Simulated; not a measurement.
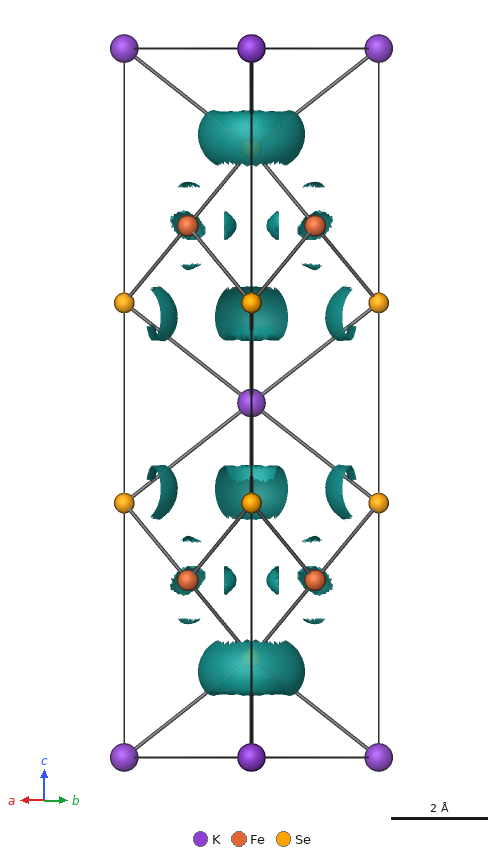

*KFe₂Se₂. Where the extra electron sits when 0.2 electron is added to the 5-atom cell of the calculation (uniform compensating background, atoms fixed); the change of density for each carrier, counted positive where the carrier is: teal surfaces at +0.02, none at −0.02 1/Å³, in the conventional cell seen along [110] (the regions close to the nuclei are left out). Cores are masked to 1.0 Å (K), 0.9 Å (Fe) and 0.8 Å (Se).*

Space group I4/mmm; spin-polarised. The cell comes from a database of computed structures, not from a measurement.

Level of theory: DFT PBE, scalar-relativistic, plane waves, PAW.

In a PAW calculation such maps are meaningful between the atoms, not at the nuclei.

The calculation's input:

```
crystal:
  lattice:
    - [0.0, -3.783558, 0.0]
    - [3.783558, 0.0, 0.0]
    - [-1.891779, 1.891779, 7.453237]
  atoms:
    - { symbol: K, position: [0.0, 0.0, 0.0], spin: 0.02 }
    - { symbol: Fe, position: [0.75, 0.25, 0.5], spin: 2.85 }
    - { symbol: Fe, position: [0.25, 0.75, 0.5], spin: 2.85 }
    - { symbol: Se, position: [0.641183, 0.641183, 0.282366], spin: 0.07 }
    - { symbol: Se, position: [0.358817, 0.358817, 0.717634], spin: 0.07 }
magnetization:
  spin_polarized: true
total_charge: -0.2
basis:
  ecutwfc: 420
  fft_grid_basis: typed
kpoints:
  mp_grid: { grid: [8, 8, 8] }
hamiltonian:
  xc: pbe
  pseudopotentials: { kind: paw }
scf:
  occupations: { method: gaussian, width: 0.05 }
output:
  forces: true
  stress: true
  eigenvalues: true
  bader: true
  write_density: true
  volumetric_format: npy
  populations: true
```

Launched as:

```sh
dft run input.yaml --threads 2 --pin off --max-ram 4096MiB --backend cpu --events-out ev --progress --plain --runs-dir out
```

The picture shows the conventional cell (a = 3.78 Å, b = 3.78 Å, c = 14.91 Å, α = 90.00°, β = 90.00°, γ = 90.00°).

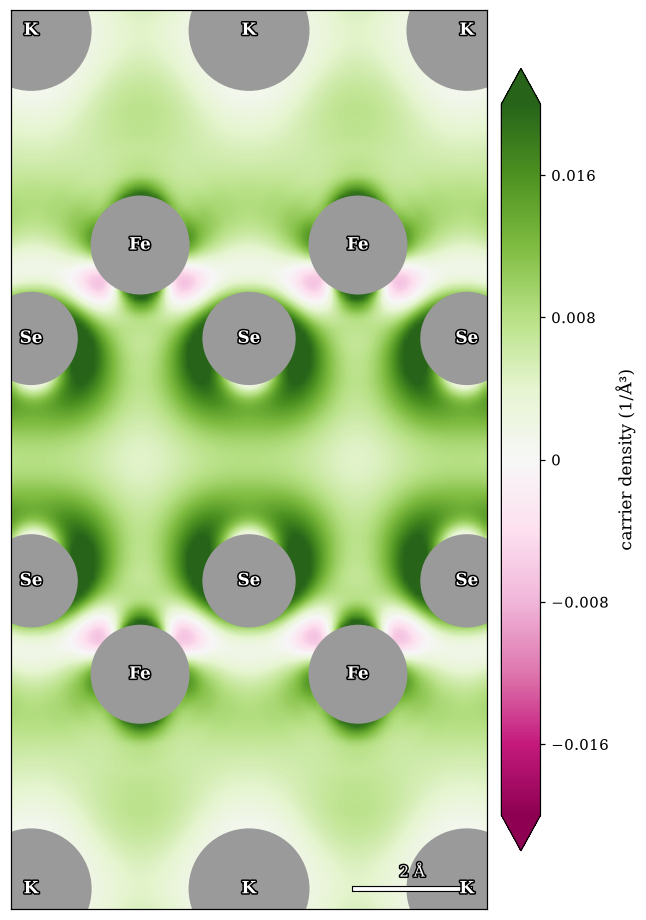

Second picture: a map on the (100) plane of the conventional cell, with grey discs over the atomic cores.

### Where does the doped charge go?

Summed over atomic cells sized by the Bader volumes, the added electron divides as Se about 60 %, Fe about 25 % and K about 15 %; these cells fill 20 % (K), 25 % (Fe) and 55 % (Se) of the volume, so no element is strongly preferred.
- Over the whole cell, outside the cores, it is densest at the edge of the masked cores of Fe and Se.
- The counter-flow of charge adds up to under 0.1 e for each carrier.
- These are shares of the net change, screening included; the states that take the carrier can be more concentrated.
- The cell's moment goes from 6.10 to 6.16 μB.

Time and hardware: of two timed runs behind this (inputs of 5 atoms), the shorter took 87 s of wall time and the longer 88 s, on 2 threads of Arm Neoverse N1. The hosts were shared, so the times are rough. The program was a development build.
